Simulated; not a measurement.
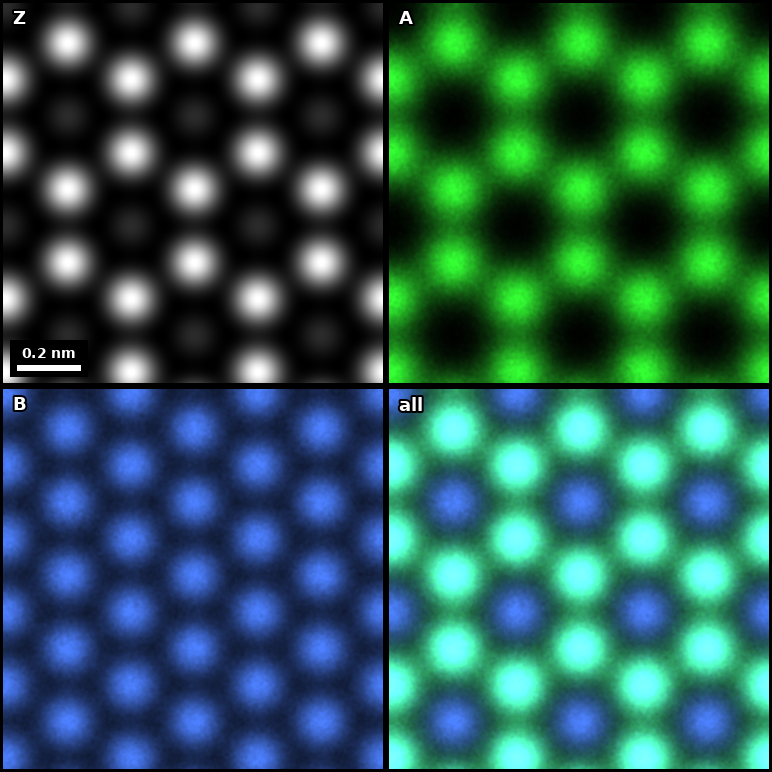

Al3Ni2 (P-3m1, No. 164) along [001]. Panel Z: Simulated incoherent Z contrast: every atom adds Z^1.7 spread by a probe of 1.21 Å full width; channelling and multiple scattering are left out. The other panels are simulated element maps (the number of atoms of one element along the beam, blurred by 1.6 Å, with counting noise; each on its own scale, no channelling); the last overlays them. Atomic positions: the end point of a relaxation with DFT PBEsol, scalar-relativistic, plane waves, PAW.

```yaml
crystal:
  lattice:
    - [4.00314, 0.00000, 0.00000]
    - [-2.00157, 3.46682, 0.00000]
    - [0.00000, 0.00000, 4.85946]
  atoms:
    - { symbol: Al, position: [0.00000, 0.00000, 0.00000] }
    - { symbol: Al, position: [0.33333, 0.66667, 0.64778] }
    - { symbol: Al, position: [0.66667, 0.33333, 0.35222] }
    - { symbol: Ni, position: [0.33333, 0.66667, 0.14557] }
    - { symbol: Ni, position: [0.66667, 0.33333, 0.85443] }
```

Question: Which element does each lettered map show?

Answer: A: Ni, B: Al. The projected cell (4.00 × 4.00 Å, 120°) holds 3 columns: 2 of Ni + Al and 1 of Al. Columns shared by several elements: Ni + Al.

Cost: a run of the PBEsol cell relaxation behind this (5 atoms in its input) took 57 s of wall time on one thread of Arm Neoverse V2, with a peak memory of 0.47 GiB. The command was `dft run input.yaml --threads 1 --pin off --max-ram 2560MiB --backend cpu --events-out ev --progress --plain --runs-dir out`. The host was shared, and the program was a development build.
